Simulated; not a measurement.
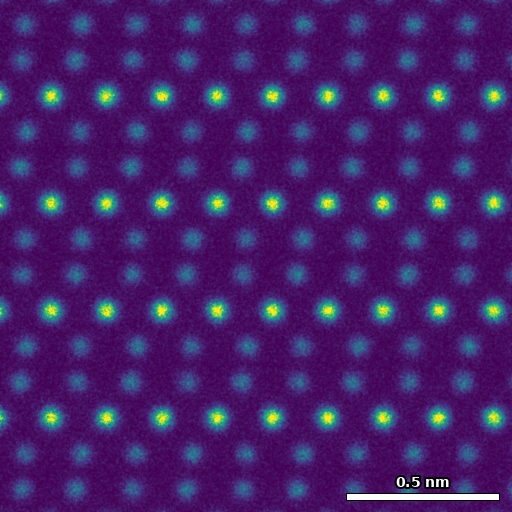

HAADF-like image of CeCuGeH (P-3m1, No. 164) along [101]. Simulation: incoherent imaging, intensity Z^1.7 per atom, probe width 0.50 Å, thin sample. The probe carries 15 % of its weight in a tail 2.5 times as wide. Shot noise was added. Atomic positions: coordinates from a relaxation with the program, DFT PBEsol, scalar-relativistic, plane waves, PAW.

Describe what the image shows.

Answer. The projected structure repeats with a cell of 3.67 × 4.01 Å, 117°. The brightest columns hold 1 Ce per repeat; in falling brightness follow 1 Ge (about 35 %), 1 Cu (about 30 %). Brightness is counted from the darkest point of the image. The H columns make no clear peak of their own: they are too faint or too near a brighter column. The shortest distance between visible columns is 1.19 Å in projection. Along the beam the structure repeats every 9.13 Å (by the cell; the image doesn't show it).

The PBEsol cell relaxation behind this (8 atoms in its input) took 1.8 min (wall time) on 8 threads (processor not recorded). Command: `dft run input.yaml --threads 8 --pin off --max-ram 12288MiB --backend cpu --events-out ev --progress --plain --runs-dir out`. The program was a development build.
